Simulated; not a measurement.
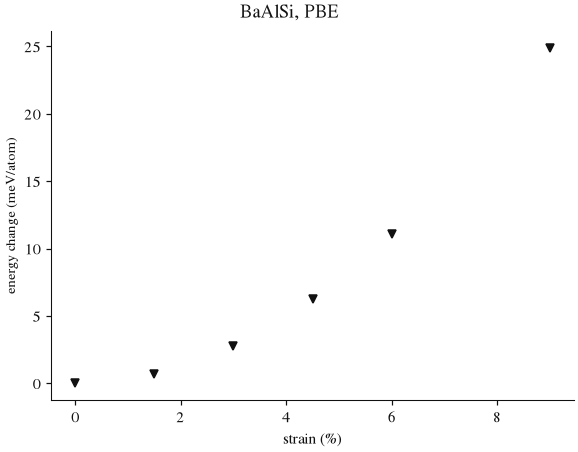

The plot gives the computed energy change against strain for BaAlSi, space group P-6m2 (No. 187).

Starting cell:
```yaml
crystal:
  lattice:
    - [4.31850, 0.00000, 0.00000]
    - [-2.15925, 3.73993, 0.00000]
    - [0.00000, 0.00000, 5.16719]
  atoms:
    - { symbol: Ba, position: [0.00000, 0.00000, 0.00000] }
    - { symbol: Al, position: [0.66667, 0.33333, 0.50000] }
    - { symbol: Si, position: [0.33333, 0.66667, 0.50000] }
```

Computed with an electronic-structure code: energy, stress and cell of a relaxed crystal along a series of strains, atoms and what the cell freedom names relaxed within the symmetry; stress is positive in compression; plane waves with PAW datasets, Γ-centred k mesh; energies extrapolated to zero smearing. Level: PBE, no spin polarisation.

```json
{"setting": "wave cutoff", "value": "420 eV"}
{"setting": "k mesh", "value": "12×12×8"}
{"setting": "occupations", "value": "Gaussian"}
{"setting": "smearing width", "value": "0.1 eV"}
{"setting": "strain kind", "value": "shear ca"}
{"setting": "cell freedom", "value": "cell held, c moved along a by strain times its height"}
```

From this curve and the settings, what does the calculation give for the stress xx, c/a and stress yy at the same points?

The stress xx rises from 0.00 GPa at strain 0.0 % to 0.11 GPa at 9.0 %. The c/a rises from 1.1965 at strain 0.0 % to 1.2014 at 9.0 %. The stress yy rises from 0.00 GPa at strain 0.0 % to 0.10 GPa at 9.0 %.

```
strain (%)  stress xx (GPa)     c/a  stress yy (GPa)
       0.0             0.00  1.1965             0.00
       1.5             0.00  1.1967             0.00
       3.0             0.01  1.1971             0.01
       4.5             0.03  1.1977             0.02
       6.0             0.05  1.1987             0.04
       9.0             0.11  1.2014             0.10
```

Wall time of the runs with 3 atoms in the input: PBE single point, 14 s; PBE relaxation (5 runs), 86 to 95 s each. They ran on one thread (processor not recorded). This isn't a like-for-like benchmark. The program was a development build.
